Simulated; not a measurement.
## Geometry relaxation, with input and output: CdH$_{6}$N$_{2}$Cl$_{2}$

- system: CdH$_{6}$N$_{2}$Cl$_{2}$ (C2, 11 atoms in the cell)
- method: DFT PBE+D3(BJ), scalar-relativistic, plane waves, PAW, no spin polarisation

The structure derives from a Materials Project entry.

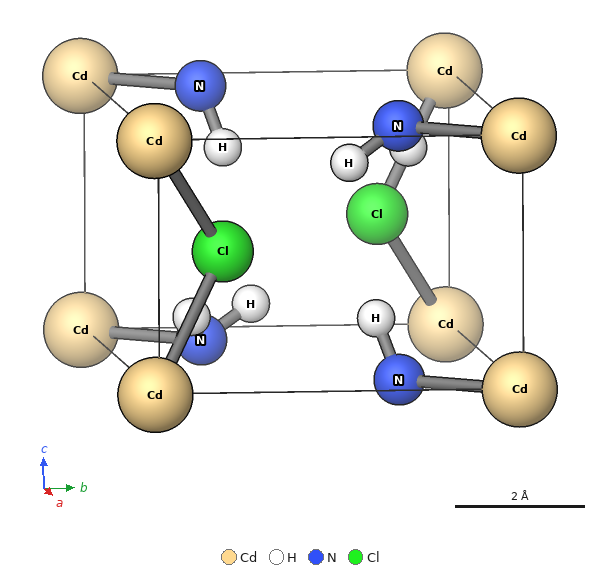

**Figure 1.** The input geometry (ball-and-stick view of the cell of the calculation, seen slightly off an axis).

## The input
```yaml
crystal:
  lattice:
    - [4.1082281614, -4.0353182612, 0.0160932182]
    - [4.1082281614, 4.0353182612, 0.0160932182]
    - [-0.1207331639, 0.0, 3.9952204319]
  atoms:
    - { symbol: Cd, position: [0.0134581594, 0.9865418406, 0.0] }
    - { symbol: H, position: [0.7957527682, 0.5656029408, 0.8459107824] }
    - { symbol: H, position: [0.4343970592, 0.2042472318, 0.1540892176] }
    - { symbol: H, position: [0.6892915312, 0.6587902635, 0.2042763639] }
    - { symbol: H, position: [0.2316313966, 0.4083151853, 0.1500486033] }
    - { symbol: H, position: [0.3412097365, 0.3107084688, 0.7957236361] }
    - { symbol: H, position: [0.5916848147, 0.7683686034, 0.8499513967] }
    - { symbol: "N", position: [0.2882247837, 0.2605896363, 0.0257818576] }
    - { symbol: "N", position: [0.7394103637, 0.7117752163, 0.9742181424] }
    - { symbol: Cl, position: [0.7796722405, 0.2203277595, 0.5] }
    - { symbol: Cl, position: [0.2472671463, 0.7527328537, 0.5] }
basis:
  ecutwfc: 420
kpoints:
  mp_grid: { grid: [4, 4, 6] }
hamiltonian:
  xc: pbe
  dispersion: d3bj
scf:
  occupations: { method: gaussian, width: 0.02 }
output:
  forces: true
  stress: true
  eigenvalues: true
  write_density: true
  write_potential: true
  elf: true
  volumetric_format: npy
relax:
  adjacent_minimum: "off"
  f_tol: 0.02
  max_steps: 70
  cell: { stress_tol: 0.1 }
```

Hardware: 2 threads of Arm Neoverse V2, 24 GiB of memory available, shared host.

Launch command:
```bash
dft run input.yaml --threads 2 --pin off --max-ram 5120MiB --backend cpu --events-out ev --progress --plain --runs-dir out
```

## What the program printed
```
Engine: dft, aarch64-unknown-linux-gnu
Pseudopotentials: kind: paw
Pseudopotential: Cd, paw, valence charge 20, recommended cutoff 420 eV (normal), Cd.paw
Pseudopotential: H, paw, valence charge 1, recommended cutoff 420 eV (normal), H.paw
Pseudopotential: N, paw, valence charge 5, recommended cutoff 420 eV (normal), N.paw
Pseudopotential: Cl, paw, valence charge 7, recommended cutoff 420 eV (normal), Cl.paw
Functional definition: PBE
  parameter kappa = 0.804
  parameter beta = 0.06672455060314922
  exchange = pbe_x(kappa = kappa, mu = beta*pi^2/3)
  correlation = pbe_c(beta = beta)
Crystal: 11 atoms, lattice volume = 132.481 Å³
Basis set: ecut = 420 eV, 2591 PW (Γ), exchange–correlation on 80×80×54 points (8 copies of the dense FFT grid, shifted against one another)
Bands: 36, of which v1, the nominal top of the filled ones, is band 25 counted from 1 (24 counted from 0)
Symmetry: 2 space group operations
Space group: C2 (ITA 5), of the structure as read, at distance tolerance 5.1e-5 Å
k-points: 34 of 96 (time reversal used)
Non-local potential: Cd, projectors of the file, l = 0: 3, l = 1: 2, l = 2: 2, l = 3: 1
Non-local potential: H, projectors of the file, l = 0: 2, l = 1: 1
Non-local potential: N, projectors of the file, l = 0: 2, l = 1: 2, l = 2: 1
Non-local potential: Cl, projectors of the file, l = 0: 2, l = 1: 2, l = 2: 2
PAW form: soft (Blöchl's): semilocal exchange-correlation on the pseudo side does not see the compensation charge
PAW one-centre angular grid: Cd, 590 points (default); XC on 64 Gauss nodes
PAW one-centre angular grid: H, 110 points (default); XC on 64 Gauss nodes
PAW one-centre angular grid: N, 110 points (default); XC on 64 Gauss nodes
PAW one-centre angular grid: Cl, 110 points (default); XC on 64 Gauss nodes
Initial density: superposition of atomic densities (neutral atoms: chi_scale 0, normalization atom), corrected by the library's trained network
Initial wavefunctions: pseudopotential atomic-orbital guess
Functional: x = pbe(κ = 0.804, μ = 0.2195149727645171), c = pbe(β = 0.06672455060314922)
SCF iter   1: F=—  HF=-11284.510704 eV  |F-HF|=—  |Δ(HF+E_count)|=         —  Δρ=1.64e-3  dr2=6.49e-3  ethr=1.77e-3  ⟨swp⟩=6.0  Hψ=5590  notcnv=0  defer=10
preconditioner: auto → Resta (q_TF=auto, 2.319 Å⁻¹)  ε∞=3.1  [insulator: Δε(μ)=3.573 eV  Ē_g=14.455 eV  σ=0.020 eV  W_gap=1.00  n_scr=30 (ndim 8)  ℏωp=20.9 eV  f_vac=0.073  D(μ)=0.00/eV (n_scr^D=0)  ε∞_Penn≈3.1]
SCF iter   2: F=—  HF=-11284.509289 eV  |F-HF|=—  |Δ(HF+E_count)|=   1.41e-3  Δρ=6.43e-4  dr2=6.34e-4  ethr=1.30e-5  ⟨swp⟩=2.0  Hψ=2197  notcnv=0  defer=205
SCF iter   3: F=—  HF=-11284.508911 eV  |F-HF|=—  |Δ(HF+E_count)|=   3.78e-4  Δρ=2.57e-4  dr2=1.33e-4  ethr=1.27e-6  ⟨swp⟩=2.1  Hψ=1622  notcnv=0  defer=205
SCF iter   4: F=—  HF=-11284.508953 eV  |F-HF|=—  |Δ(HF+E_count)|=   4.18e-5  Δρ=8.57e-5  dr2=1.00e-5  ethr=2.66e-7  ⟨swp⟩=2.2  Hψ=1586  notcnv=0  defer=205
SCF iter   5: F=—  HF=-11284.508883 eV  |F-HF|=—  |Δ(HF+E_count)|=   7.06e-5  Δρ=2.29e-5  dr2=8.22e-7  ethr=2.00e-8  ⟨swp⟩=2.0  Hψ=1732  notcnv=0  defer=205
SCF iter   6: F=-11284.508883 eV  HF=-11284.508883 eV  |F-HF|=3.67e-8  |Δ(HF+E_count)|=   7.81e-7  Δρ=8.20e-6  dr2=8.99e-8  ethr=2.00e-10  ⟨swp⟩=15.3  Hψ=9843  notcnv=0
SCF 1 converged in 6 iterations: F = -11284.508883 eV  dr2 = 8.99e-8
  greatest PAW one-centre occupation: 1.000 electrons in one spin orbital (limit 2), on the Cd atom at site 0 (counted from 0), in its partial waves of l = 0
relax step   1: F+E_penalty+E_count = -11284.50888339 eV  Δ(F+E_penalty+E_count) = +0.000e0 eV  max|allowed force component| = 3.236e-3 eV/Å  Δτ_max = 0.0000 Å  P = -0.004 GPa  Ω = 132.481 Å³  (6 SCF iters, dr2 threshold 1.00e-7 eV, accepted)
Initial density: handed on by an earlier stage of this run
Initial wavefunctions: pseudopotential atomic-orbital guess (no wavefunctions were taken with the density)
iter 1 solved again at ethr=3.55e-7 eV; its pass at ethr=3.10e-3 eV (dr2=1.78e-4 eV) is discarded
SCF iter   1: F=—  HF=-11284.508955 eV  |F-HF|=—  |Δ(HF+E_count)|=         —  Δρ=8.50e-6  dr2=9.58e-8  ethr=3.55e-7  ⟨swp⟩=3.2  Hψ=8805  notcnv=0
eigensolver tolerance schedule: the retry pair's looser diagonalisation over-reported the residual by 1851.96 of it (diagonalisation noise at 0.27 of the residual, at the tolerance the schedule requests for it); recorded, not acted on — ethr = c·dr2/N_el stays at c = 1.0e-1
preconditioner: auto → Resta (q_TF=auto, 2.319 Å⁻¹)  ε∞=3.1  [insulator: Δε(μ)=3.560 eV  Ē_g=14.458 eV  σ=0.020 eV  W_gap=1.00  n_scr=30 (ndim 8)  ℏωp=20.9 eV  f_vac=0.068  D(μ)=0.00/eV (n_scr^D=0)  ε∞_Penn≈3.1]
SCF iter   2: F=—  HF=-11284.508883 eV  |F-HF|=—  |Δ(HF+E_count)|=   7.17e-5  Δρ=3.94e-6  dr2=2.13e-8  ethr=1.92e-10  ⟨swp⟩=3.1  Hψ=2479  notcnv=0
SCF iter   3: F=—  HF=-11284.508883 eV  |F-HF|=—  |Δ(HF+E_count)|=   2.88e-8  Δρ=1.83e-6  dr2=6.20e-9  ethr=4.27e-11  ⟨swp⟩=2.2  Hψ=1727  notcnv=0
SCF iter   4: F=—  HF=-11284.508883 eV  |F-HF|=—  |Δ(HF+E_count)|=   1.08e-8  Δρ=6.09e-7  dr2=6.33e-10  ethr=1.24e-11  ⟨swp⟩=2.0  Hψ=1938  notcnv=0
SCF iter   5: F=-11284.508883 eV  HF=-11284.508883 eV  |F-HF|=4.73e-11  |Δ(HF+E_count)|=  2.46e-10  Δρ=2.45e-7  dr2=7.01e-11  ethr=1.00e-12  ⟨swp⟩=7.1  Hψ=5492  notcnv=0
SCF 2 converged in 5 iterations: F = -11284.508883 eV  dr2 = 7.01e-11
relax step   2: F+E_penalty+E_count = -11284.50888342 eV  Δ(F+E_penalty+E_count) = -3.455e-8 eV  max|allowed force component| = 3.201e-3 eV/Å  Δτ_max = 0.0000 Å  P = -0.004 GPa  Ω = 132.481 Å³  stress off target by 3.08e-2 GPa  SCF on the basis re-selected at this cell (its energy is not comparable with the rows above)  (5 SCF iters)
```

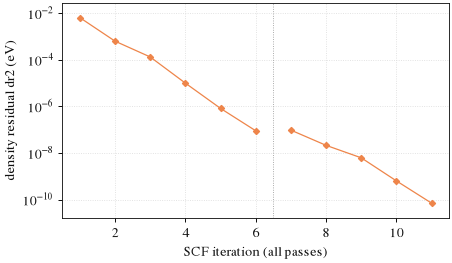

**Figure 2.** Convergence of the self-consistent field: density residual dr2 against the SCF iteration. The dotted lines part the SCF passes of the relaxation: geometry steps, rejected trials and re-solves on a re-selected basis. The passes take 6 and 5 iterations.

```
basis re-selected at this cell: Δ(F+E_penalty+E_count) = -3.455e-8 eV, ΔP = -0.000 GPa vs the last step (what re-selecting the basis moved, of the pressure what is left beyond the Pulay correction that the steps carried, after the strain that the cell walked since its last selection, with what the two solves' SCF thresholds leave and, on support functions, any second-order correction that the steps lacked; it is no measure of the basis error at this ecutwfc). This SCF's stress stands 3.08e-2 GPa from its target on what of the cell is left free (relax.cell.stress_tol is 1.00e-1 GPa) and its largest allowed force component is 3.20e-3 eV/Å (relax.f_tol is 2.00e-2 eV/Å): within both
SCF converged after 5 iterations
Free energy (F): -11284.508883 eV
Harris-Foulkes:  -11284.508883 eV  (|F-HF|=4.73e-11)
Internal energy: -11284.508883 eV  (E = F + TS)
E sigma→0 (E₀):  -11284.508883 eV
Fermi energy:    3.985271 eV
--- Per-component energies (eV) ---
  E_band       = -707.549937
  E_kinetic    = 1174.499178
  E_local      = -5976.566143  (includes V_loc(G=0)·N_el)
  E_nonlocal   = 194.147123
  E_hartree    = 2583.255361
  E_xc         = -563.532543
  E_vxc        = -685.753229  (∫ρ·V_xc dr)
  E_paw        = -5662.803402  (= ΣΔE_a)
  E_vpaw       = -580.380417  (= ΣTr[D̂ρ^β])
  E_aug_tail   = -0.007282  (compensation charges beyond the density's cutoff)
  E_ewald      = -3032.381617
  E_disp       = -1.119559  (pairwise vdW)
  E_smearing   = -0.000000  (= −TS)
  E_closure    = 0.000000  (closes the sum)
  Σ components = -11284.508883   (vs F -11284.508883, Δ=0.00e0)
--- Forces (eV/Å), atoms counted from 1 ---
  atom   1  Cd    -0.00000000    -0.00010181     0.00000000
  atom   2  H     -0.00199926    -0.00155688     0.00161231
  atom   3  H      0.00199926    -0.00155688    -0.00161231
  atom   4  H     -0.00320101     0.00095790     0.00095039
  atom   5  H      0.00126682     0.00073323    -0.00003776
  atom   6  H      0.00320101     0.00095790    -0.00095039
  atom   7  H     -0.00126682     0.00073323     0.00003776
  atom   8  N     -0.00035340     0.00021292     0.00035034
  atom   9  N      0.00035340     0.00021292    -0.00035034
  atom  10  Cl    -0.00000000    -0.00179192     0.00000000
  atom  11  Cl     0.00000000     0.00119971     0.00000000
  max |Σ_I F_I| component: 3.11e-7 eV/Å
--- Stress (GPa, compression-positive) ---
        0.019195       0.000000      -0.013551
        0.000000      -0.030828      -0.000000
       -0.013551      -0.000000      -0.001172
  P = ⅓ Tr σ = -0.0043 GPa (-0.043 kbar)
--- Band table (eV; the first three rows and the last of 34) ---
  k-point 0: bands = ["-97.9032", "-59.0307", "-59.0186", "-58.9186", "-13.9831", "-13.7543", "-10.8850", "-10.7279", "-4.5810", "-4.3309", "-4.1971", "-4.1292", "-4.0305", "-3.7296", "-3.6968", "-3.3013", "-3.1433", "-1.5688", "-0.4510", "1.1409", "1.1686", "1.2798", "1.7488", "1.8218", "2.1823", "5.7655", "8.4045", "8.5211", "8.7642", "9.3034", "10.5510", "11.8581", "12.4244", "12.5910", "13.2804", "14.1301"]
  k-point 1: bands = ["-97.9032", "-59.0307", "-59.0187", "-58.9186", "-13.9536", "-13.7382", "-10.8702", "-10.7193", "-4.5444", "-4.3531", "-4.2636", "-4.1043", "-3.9877", "-3.8268", "-3.6628", "-3.2889", "-3.2191", "-1.4600", "-0.3569", "0.7211", "1.0568", "1.0993", "1.5983", "1.7664", "2.0043", "6.3689", "8.7729", "8.9235", "9.2697", "9.6076", "10.6359", "11.5910", "12.3300", "12.4782", "13.1997", "13.4924"]
  k-point 2: bands = ["-97.9032", "-59.0307", "-59.0189", "-58.9186", "-13.8927", "-13.7059", "-10.8420", "-10.7023", "-4.4726", "-4.4235", "-4.3849", "-4.0068", "-4.0001", "-3.8980", "-3.6407", "-3.3505", "-3.2533", "-1.2351", "-0.1600", "0.2033", "0.4290", "0.9549", "1.4234", "1.6037", "1.6674", "7.5437", "8.8984", "9.9860", "10.1814", "10.7112", "11.1224", "11.2841", "11.9572", "12.2084", "12.6972", "13.0243"]
  k-point 33: bands = ["-97.9032", "-59.0307", "-59.0191", "-58.9186", "-13.8095", "-13.7353", "-10.7629", "-10.7388", "-4.6319", "-4.3536", "-4.2579", "-4.1941", "-4.1169", "-3.9046", "-3.8732", "-3.3922", "-3.1510", "-1.7096", "0.0066", "0.4450", "0.4806", "1.1176", "1.6122", "1.7143", "2.2051", "6.8450", "8.3748", "8.8211", "9.7748", "10.5509", "11.8289", "12.0402", "12.2044", "12.2112", "12.4250", "12.6261"]
--- Relaxed structure (1 steps of the walk, 1 accepted, 1 SCFs on fresh bases) ---
  F+E_penalty+E_count = -11284.50888342 eV   max|allowed force component| = 3.201e-3 eV/Å   (the final SCF, on the basis selected at the relaxed cell)
  cell:  # Å, volume = 132.4813 Å³
    - [4.1082281614, -4.0353182612, 0.0160932182]
    - [4.1082281614, 4.0353182612, 0.0160932182]
    - [-0.1207331639, 0.0, 3.9952204319]
  atoms:
    - { symbol: Cd, position: [0.013458159399999907, 0.9865418406, 8.673617379884035e-19] }
    - { symbol: H, position: [0.7957527681999998, 0.5656029407999998, 0.8459107824] }
    - { symbol: H, position: [0.4343970592, 0.20424723179999998, 0.1540892176] }
    - { symbol: H, position: [0.6892915312, 0.6587902634999999, 0.2042763639] }
    - { symbol: H, position: [0.23163139659999998, 0.4083151853, 0.15004860329999997] }
    - { symbol: H, position: [0.3412097364999999, 0.31070846879999997, 0.7957236361] }
    - { symbol: H, position: [0.5916848146999999, 0.7683686034, 0.8499513967] }
    - { symbol: N, position: [0.28822478369999993, 0.2605896363, 0.0257818576] }
    - { symbol: N, position: [0.7394103636999999, 0.7117752162999998, 0.9742181424] }
    - { symbol: Cl, position: [0.7796722405, 0.22032775949999997, 0.5] }
    - { symbol: Cl, position: [0.24726714629999993, 0.7527328536999999, 0.5] }
```

## Trajectory as extended XYZ (Å, eV, eV/Å), 2 frames, from step=1 to step=2
```
11
Lattice="4.1082 -4.0353 0.0161 4.1082 4.0353 0.0161 -0.1207 0.0000 3.9952" Properties=species:S:1:pos:R:3:forces:R:3 step=1 energy=-11284.50888 pressure_GPa=-0.00
Cd    4.1082    3.9267    0.0161    0.0000  -0.0001   0.0000
H     5.4906   -0.9287    3.4015   -0.0020  -0.0016   0.0016
H     2.6051   -0.9287    0.6259    0.0020  -0.0016  -0.0016
H     5.5136   -0.1231    0.8378   -0.0032   0.0010   0.0010
H     2.6109    0.7130    0.6098    0.0013   0.0008   0.0000
H     2.5822   -0.1231    3.1896    0.0032   0.0010  -0.0010
H     5.4848    0.7130    3.4176   -0.0013   0.0008   0.0000
N     2.2515   -0.1115    0.1118   -0.0005   0.0002   0.0004
N     5.8442   -0.1115    3.9156    0.0005   0.0002  -0.0004
Cl    4.0479   -2.2571    2.0137    0.0000  -0.0018   0.0000
Cl    4.0479    2.0397    2.0137    0.0000   0.0012   0.0000
11
Lattice="4.1082 -4.0353 0.0161 4.1082 4.0353 0.0161 -0.1207 0.0000 3.9952" Properties=species:S:1:pos:R:3:forces:R:3 step=2 energy=-11284.50888 pressure_GPa=-0.00
Cd    4.1082    3.9267    0.0161    0.0000  -0.0001   0.0000
H     5.4906   -0.9287    3.4015   -0.0020  -0.0016   0.0016
H     2.6051   -0.9287    0.6259    0.0020  -0.0016  -0.0016
H     5.5136   -0.1231    0.8378   -0.0032   0.0010   0.0009
H     2.6109    0.7130    0.6098    0.0013   0.0007   0.0000
H     2.5822   -0.1231    3.1896    0.0032   0.0010  -0.0009
H     5.4848    0.7130    3.4176   -0.0013   0.0007   0.0000
N     2.2515   -0.1115    0.1118   -0.0004   0.0002   0.0003
N     5.8442   -0.1115    3.9156    0.0004   0.0002  -0.0003
Cl    4.0479   -2.2571    2.0137    0.0000  -0.0018   0.0000
Cl    4.0479    2.0397    2.0137    0.0000   0.0012   0.0000
```

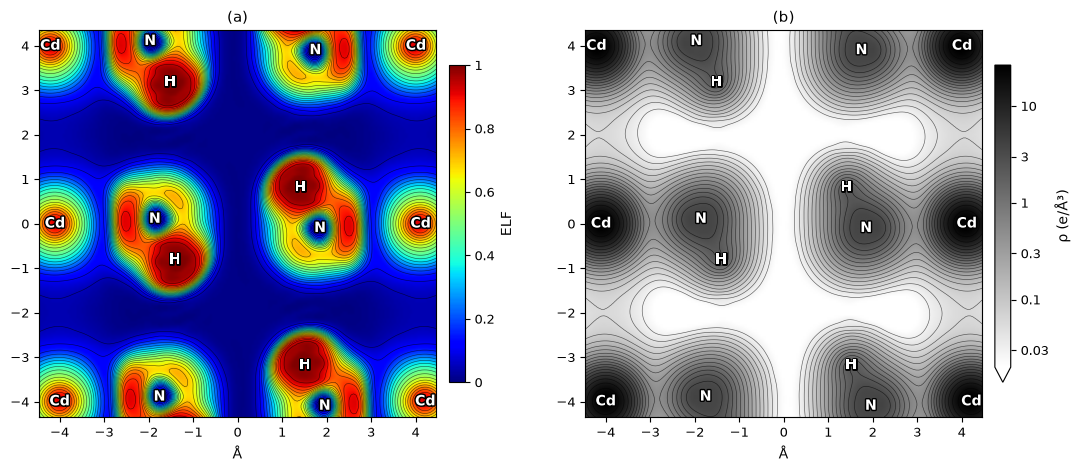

**Figure 3.** (a) ELF; (b) valence electron density on the (010) plane of the conventional cell. Atoms in the plane: Cd, H and N. N–H (1.02 Å): the density is about 2.9 e/Å³ at the midpoint; the ELF climbs to about 1 towards the hydrogen, as it does in any bond to H; a covalent bond by its length. Cd–N (2.25 Å): ρ is about 0.49 e/Å³ halfway; the ELF is about 0.15 at the midpoint. Away from the nuclei the density in this plane falls to 0.01 e/Å³ at its lowest. The strong features right at Cd lie inside the PAW spheres (semicore, d or f shells) and say nothing about bonding. In a PAW calculation such maps are meaningful between the atoms, not at the nuclei.

## Summary

```tsv
quantity	value
outcome	converged
space group (tolerance 0.01 Å)	C2 (5)
electrons treated	50
free energy	−11284.5089 eV
Fermi energy	3.985 eV
gap on the k-point mesh	3.56 eV
pressure	0.00 GPa
final volume	132.48 Å³
largest force (length of the vector) at the end	0.003 eV/Å
final cell	a = 5.759 Å, b = 5.759 Å, c = 3.997 Å, α = 91.07°, β = 91.07°, γ = 88.97°
wall time	15 s (CPU time 29 s)
peak memory	0.44 GiB
```
